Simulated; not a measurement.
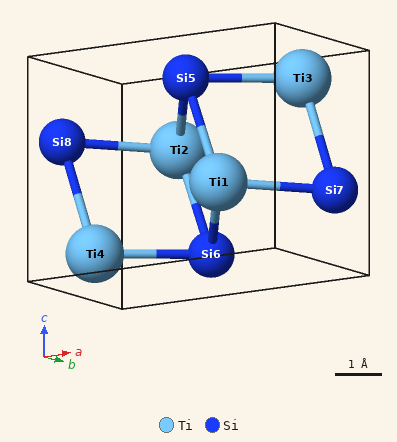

Fig. 1: The input geometry of the first run (ball-and-stick view of the cell of the calculation, seen at an oblique angle; atoms are numbered from 1 in the order of the input).

**TiSi: one change and its effect**

System: TiSi (Pnma, 8 atoms in the cell, total charge +0.2).
Method of the first run: DFT PBE, scalar-relativistic, plane waves, PAW, no spin polarisation.

The structure derives from a Materials Project entry. Text and figures count atoms from 1; the logs count them from 0 in places.

**The input, the first run**
```yaml
crystal:
  lattice:
    - [6.51223075, 0.0, 0.0]
    - [0.0, 3.63174164, 0.0]
    - [0.0, 0.0, 4.99348361]
  atoms:
    - { symbol: Ti, position: [0.67568383, 0.25, 0.37178419] }
    - { symbol: Ti, position: [0.32431617, 0.75, 0.62821581] }
    - { symbol: Ti, position: [0.82431617, 0.75, 0.87178419] }
    - { symbol: Ti, position: [0.17568383, 0.25, 0.12821581] }
    - { symbol: Si, position: [0.54392999, 0.25, 0.85539789] }
    - { symbol: Si, position: [0.45607001, 0.75, 0.14460211] }
    - { symbol: Si, position: [0.95607001, 0.75, 0.35539789] }
    - { symbol: Si, position: [0.04392999, 0.25, 0.64460211] }
total_charge: 0.2
basis:
  ecutwfc: 500
  fft_grid_basis: typed
kpoints:
  mp_grid: { grid: [6, 10, 8] }
hamiltonian:
  xc: pbe
scf:
  occupations: { method: gaussian, width: 0.05 }
output:
  forces: true
  stress: true
  eigenvalues: true
  bader: true
  write_density: true
  volumetric_format: npy
```

Launched with:
```bash
dft run input.yaml --threads 2 --pin off --max-ram 4096MiB --backend cpu --events-out ev --progress --plain --runs-dir out
```

Hardware: 2 threads of AMD EPYC (Zen 3), 32 GiB of memory available, shared host.

**Output, shortened to warnings, some set-up lines, iterations and results (the first run)**
```
Basis set: ecut = 500 eV, 3001 PW (Γ), exchange–correlation on 96×54×80 points (8 copies of the dense FFT grid, shifted against one another)
Symmetry: 8 space group operations
k-points: 120 of 480
Initial density: superposition of atomic densities (neutral atoms scaled as one to the charged cell's electrons: chi_scale 0, normalization atom), corrected by the library's trained network
[...]
SCF iter   1: F=—  HF=-12550.734893 eV  |F-HF|=—  |Δ(HF+E_count)|=         —  Δρ=1.30e-2  dr2=2.67e-1  ethr=1.77e-3  ⟨swp⟩=6.3  Hψ=20335  notcnv=0
SCF iter   2: F=—  HF=-12550.679120 eV  |F-HF|=—  |Δ(HF+E_count)|=   5.58e-2  Δρ=2.50e-3  dr2=9.72e-3  ethr=4.19e-4  ⟨swp⟩=3.0  Hψ=7834  notcnv=0  defer=322
SCF iter   3: F=—  HF=-12550.678462 eV  |F-HF|=—  |Δ(HF+E_count)|=   6.58e-4  Δρ=1.11e-3  dr2=1.71e-3  ethr=1.52e-5  ⟨swp⟩=2.0  Hψ=6503  notcnv=0  defer=322
SCF iter   4: F=—  HF=-12550.678749 eV  |F-HF|=—  |Δ(HF+E_count)|=   2.87e-4  Δρ=2.84e-4  dr2=1.05e-4  ethr=2.68e-6  ⟨swp⟩=2.0  Hψ=6994  notcnv=0  defer=322
SCF iter   5: F=—  HF=-12550.678734 eV  |F-HF|=—  |Δ(HF+E_count)|=   1.49e-5  Δρ=5.64e-5  dr2=4.17e-6  ethr=1.64e-7  ⟨swp⟩=2.2  Hψ=6610  notcnv=0  defer=322
SCF iter   6: F=—  HF=-12550.678861 eV  |F-HF|=—  |Δ(HF+E_count)|=   1.27e-4  Δρ=1.06e-5  dr2=1.66e-7  ethr=6.54e-9  ⟨swp⟩=2.3  Hψ=6987  notcnv=0  defer=322
SCF iter   7: F=-12550.678861 eV  HF=-12550.678861 eV  |F-HF|=3.21e-9  |Δ(HF+E_count)|=   2.50e-8  Δρ=2.11e-6  dr2=5.42e-9  ethr=1.57e-10  ⟨swp⟩=9.9  Hψ=18453  notcnv=0
SCF 1 converged in 7 iterations: F = -12550.678861 eV  dr2 = 5.42e-9
SCF converged after 7 iterations
Free energy (F): -12550.678861 eV
Harris-Foulkes:  -12550.678861 eV  (|F-HF|=3.21e-9)
Internal energy: -12550.675197 eV  (E = F + TS)
E sigma→0 (E₀):  -12550.677029 eV
Entropy (-TS):   -0.003665 eV (-0.458 meV/atom)
Fermi energy:    12.884340 eV
--- Per-component energies (eV) ---
  E_band       = -547.820743
  E_kinetic    = 1263.207471
  E_local      = -3707.917683  (includes V_loc(G=0)·N_el)
  E_nonlocal   = 134.813265
  E_hartree    = 1570.358060
  E_xc         = -618.085822
  E_vxc        = -684.962070  (∫ρ·V_xc dr)
  E_paw        = -6241.823603  (= ΣΔE_a)
  E_vpaw       = -693.682597  (= ΣTr[D̂ρ^β])
  E_aug_tail   = 0.000391  (compensation charges beyond the density's cutoff)
  E_ewald      = -4951.227276
  E_smearing   = -0.003665  (= −TS)
  E_closure    = -0.000000  (closes the sum)
  E_deformation_potential = 4.357132  (in the stress; not in F)
  Σ components = -12550.678861   (vs F -12550.678861, Δ=0.00e0)
--- Forces (eV/Å), atoms counted from 1 ---
  atom   1  Ti     0.01132888     0.00000000     0.00660217
  atom   2  Ti    -0.01132888    -0.00000000    -0.00660217
  atom   3  Ti    -0.01132888    -0.00000000     0.00660217
  atom   4  Ti     0.01132888     0.00000000    -0.00660217
  atom   5  Si     0.02379756    -0.00000000    -0.08212223
  atom   6  Si    -0.02379756     0.00000000     0.08212223
  atom   7  Si    -0.02379756     0.00000000    -0.08212223
  atom   8  Si     0.02379756    -0.00000000     0.08212223
  max |Σ_I F_I| component: 3.47e-18 eV/Å
--- Stress (GPa, compression-positive) ---
        3.428389      -0.000000      -0.000000
       -0.000000       3.682380      -0.000000
       -0.000000      -0.000000       3.680777
  P = ⅓ Tr σ = 3.5972 GPa (35.972 kbar)
--- Bader charges: 8 sites ---
  site symbol  charge [e]  shift [e]
     0     Ti      1.1738     0.0053
     1     Ti      1.1738     0.0053
     2     Ti      1.1738     0.0053
     3     Ti      1.1738     0.0053
     4     Si     -1.1238     0.0053
     5     Si     -1.1238     0.0053
     6     Si     -1.1238     0.0053
     7     Si     -1.1239     0.0053
  estimated error of the sums over rays = 7.5e-4 e
```

The second run used a changed input.

**The two runs side by side**

```csv
quantity,the first run,the second run
outcome,converged,converged
free energy per atom (eV),−1568.8349,−1568.5115
"energy per atom, smearing taken to zero (eV)",−1568.8346,−1568.5113
gap on the mesh (eV),0.00,0.00
pressure (GPa),3.60,1.63
largest force (eV/Å),0.086,0.095
SCF iterations,7,6
irreducible k-points,120,120
plane waves at Γ,3001,3001
wall time (shared host),86 s,91 s
```

What was changed in the input?

The change (lines with − go, lines with + come):
```diff
-total_charge: 0.2
+  elf: true
```

The total energies belong to different systems, so their difference says nothing on which is more stable or more accurate. The pressure goes from 3.60 to 1.63 GPa. A charged cell is computed with a uniform neutralising background, so its energy and pressure depend on the cell and aren't those of a real crystal. The SCF takes 6 iterations against 7.

**Output, shortened to warnings, some set-up lines, iterations and results (the second run)**
```
Basis set: ecut = 500 eV, 3001 PW (Γ), exchange–correlation on 96×54×80 points (8 copies of the dense FFT grid, shifted against one another)
Symmetry: 8 space group operations
k-points: 120 of 480
Initial density: superposition of atomic densities (neutral atoms: chi_scale 0, normalization atom), corrected by the library's trained network
[...]
SCF iter   1: F=—  HF=-12548.097434 eV  |F-HF|=—  |Δ(HF+E_count)|=         —  Δρ=4.49e-3  dr2=2.49e-2  ethr=1.77e-3  ⟨swp⟩=6.2  Hψ=20496  notcnv=0
SCF iter   2: F=—  HF=-12548.092695 eV  |F-HF|=—  |Δ(HF+E_count)|=   4.74e-3  Δρ=2.18e-3  dr2=5.01e-3  ethr=3.89e-5  ⟨swp⟩=2.0  Hψ=7078  notcnv=0  defer=300
SCF iter   3: F=—  HF=-12548.091863 eV  |F-HF|=—  |Δ(HF+E_count)|=   8.32e-4  Δρ=7.12e-4  dr2=8.55e-4  ethr=7.83e-6  ⟨swp⟩=2.7  Hψ=8142  notcnv=0  defer=300
SCF iter   4: F=—  HF=-12548.091719 eV  |F-HF|=—  |Δ(HF+E_count)|=   1.44e-4  Δρ=1.86e-4  dr2=5.13e-5  ethr=1.34e-6  ⟨swp⟩=2.0  Hψ=6180  notcnv=0  defer=300
SCF iter   5: F=—  HF=-12548.091836 eV  |F-HF|=—  |Δ(HF+E_count)|=   1.17e-4  Δρ=4.03e-5  dr2=1.37e-6  ethr=8.01e-8  ⟨swp⟩=2.0  Hψ=6389  notcnv=0  defer=284
SCF iter   6: F=-12548.091836 eV  HF=-12548.091836 eV  |F-HF|=1.44e-8  |Δ(HF+E_count)|=   1.97e-8  Δρ=9.27e-6  dr2=9.38e-8  ethr=1.56e-10  ⟨swp⟩=8.1  Hψ=21139  notcnv=0
SCF 1 converged in 6 iterations: F = -12548.091836 eV  dr2 = 9.38e-8
SCF converged after 6 iterations
Free energy (F): -12548.091836 eV
Harris-Foulkes:  -12548.091836 eV  (|F-HF|=1.44e-8)
Internal energy: -12548.089669 eV  (E = F + TS)
E sigma→0 (E₀):  -12548.090753 eV
Entropy (-TS):   -0.002166 eV (-0.271 meV/atom)
Fermi energy:    12.996196 eV
--- Per-component energies (eV) ---
  E_band       = -544.297520
  E_kinetic    = 1267.018255
  E_local      = -3709.324229  (includes V_loc(G=0)·N_el)
  E_nonlocal   = 135.923485
  E_hartree    = 1572.212566
  E_xc         = -620.174538
  E_vxc        = -687.693547  (∫ρ·V_xc dr)
  E_paw        = -6242.518324  (= ΣΔE_a)
  E_vpaw       = -694.647004  (= ΣTr[D̂ρ^β])
  E_aug_tail   = 0.000391  (compensation charges beyond the density's cutoff)
  E_ewald      = -4951.227276
  E_smearing   = -0.002166  (= −TS)
  E_closure    = -0.000000  (closes the sum)
  Σ components = -12548.091836   (vs F -12548.091836, Δ=0.00e0)
--- Forces (eV/Å), atoms counted from 1 ---
  atom   1  Ti     0.00713613    -0.00000000    -0.00184508
  atom   2  Ti    -0.00713613     0.00000000     0.00184508
  atom   3  Ti    -0.00713613    -0.00000000    -0.00184508
  atom   4  Ti     0.00713613     0.00000000     0.00184508
  atom   5  Si     0.03670468    -0.00000000    -0.08800865
  atom   6  Si    -0.03670468     0.00000000     0.08800865
  atom   7  Si    -0.03670468     0.00000000    -0.08800865
  atom   8  Si     0.03670468    -0.00000000     0.08800865
  max |Σ_I F_I| component: 1.39e-17 eV/Å
--- Stress (GPa, compression-positive) ---
        1.276726      -0.000000      -0.000000
       -0.000000       1.982749       0.000000
       -0.000000       0.000000       1.623135
  P = ⅓ Tr σ = 1.6275 GPa (16.275 kbar)
--- Bader charges: 8 sites ---
  site symbol  charge [e]  shift [e]
     0     Ti      1.1503     0.0053
     1     Ti      1.1503     0.0053
     2     Ti      1.1503     0.0053
     3     Ti      1.1503     0.0053
     4     Si     -1.1504     0.0053
     5     Si     -1.1502     0.0053
     6     Si     -1.1503     0.0053
     7     Si     -1.1503     0.0053
  estimated error of the sums over rays = 7.7e-4 e
```
